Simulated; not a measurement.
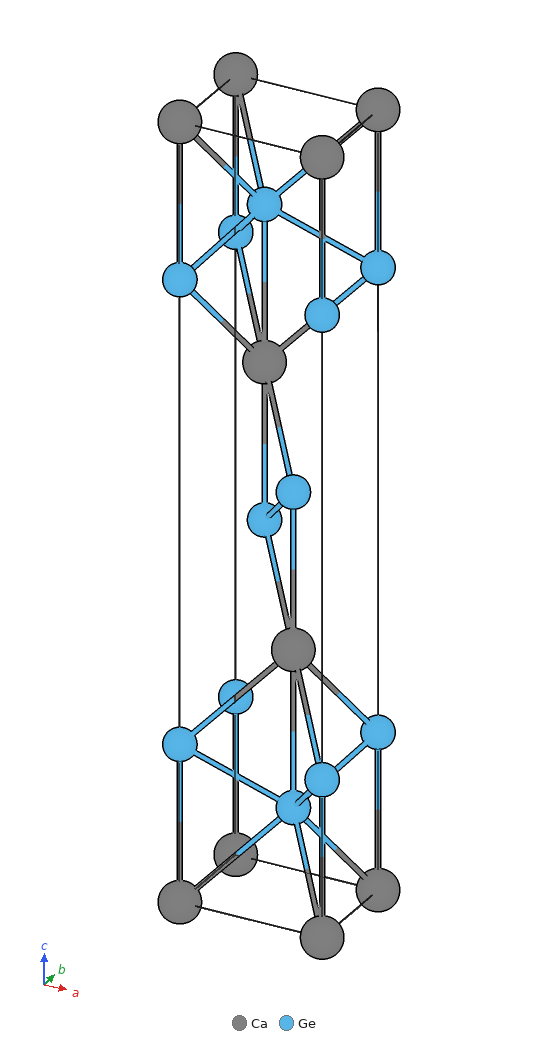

Structure drawing (ball-and-stick), viewed slightly off an axis. The parallelepiped is the conventional unit cell. Cell: a = 4.01 Å, b = 4.01 Å, c = 15.79 Å, α = 90.00°, β = 90.00°, γ = 120.00°.

Origin of the cell: a structure listed in the Materials Project. Earlier steps of the study may have refined or changed the cell and positions. The program was used for an electronic-structure calculation on it.

What structure is drawn here?

Its composition is CaGe$_{2}$. The lattice is rhombohedral (trigonal R) and the space group R-3m (No. 166). Atoms per cell: 9 (3 Ca, 6 Ge). Ca is linked to eight Ge at about 3.1 to 3.2 Å. Ge bonds to four Ca and three Ge (about 3.1 to 3.2 Å to Ca, 2.6 Å to Ge). With all bonds counted the structure is a three-dimensional framework. Leaving out the bonds to Ca, what remains is Ge layers parallel to (001).

The numbers come from DFT PBE, scalar-relativistic, plane waves, PAW, using a basis cut at 420 eV, k-points about 0.15 Å⁻¹ apart, Gaussian smearing of 0.1 eV, no spin polarisation.

What does the calculation say: metal or gapped?

A metal: bands cross the Fermi level.

What net charge does each kind of atom have (Bader)?

Ca +1.31 e; Ge -0.66 e.

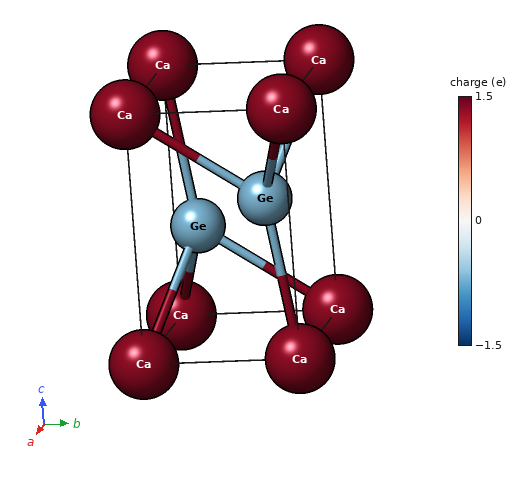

The atoms coloured by those charges. The run's cell of 3 atoms is drawn in a reduced setting, so axes and origin can differ from the first picture.

Do the forces and the stress vanish for this geometry?

Yes. All forces vanish to within 0.01 eV/Å. The pressure is 0.0 GPa, close to zero.

The PBE single point behind this (3 atoms in its input) needed 87 s (wall time) on one thread of Arm Neoverse V1, with a peak memory of 0.82 GiB. Launch command: `dft run input.yaml --threads 1 --pin off --max-ram 2560MiB --backend cpu --events-out ev --progress --plain --runs-dir out`. The host was shared, so the time is rough. The program was a development build.
